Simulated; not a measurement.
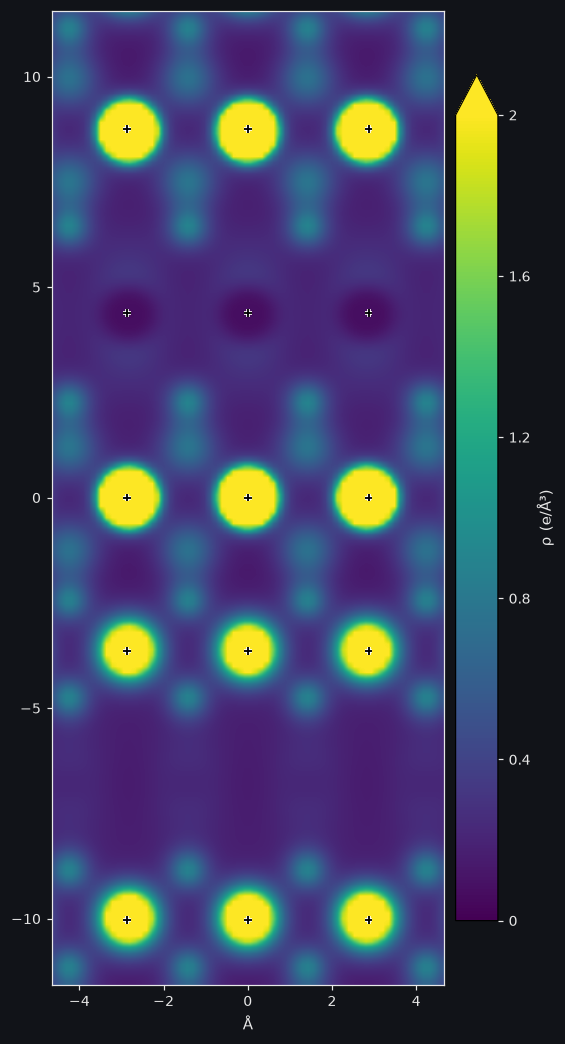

The valence pseudo-density on a plane through atoms (crosses mark nuclei in the plane).

Level of theory: DFT PBE, scalar-relativistic, plane waves, PAW.

Candidates:
A. Ti4AlN3, a = 2.87 Å, b = 2.87 Å, c = 22.44 Å, α = 90.00°, β = 90.00°, γ = 120.00°. Space group P6₃/mmc; changed on purpose from its base cell (volume × 0.88, shape and atoms relaxed); computed pressure about 33 GPa in this cell; computed without spin polarisation.
B. Pd8CO (slab), a = 5.58 Å, b = 2.79 Å, c = 26.98 Å, α = 90.00°, β = 90.00°, γ = 120.00°. 

Which system is this?

Answer. Candidate A: Ti4AlN3 on the (010) plane of the conventional cell, which holds Ti, Al and N.

Run times: of two timed runs behind this, the shorter needed 2.5 min of wall time and the longer 5.5 min, on 2 to 4 threads of Arm Neoverse N1 or Arm Neoverse V1. Shared hosts; development build.
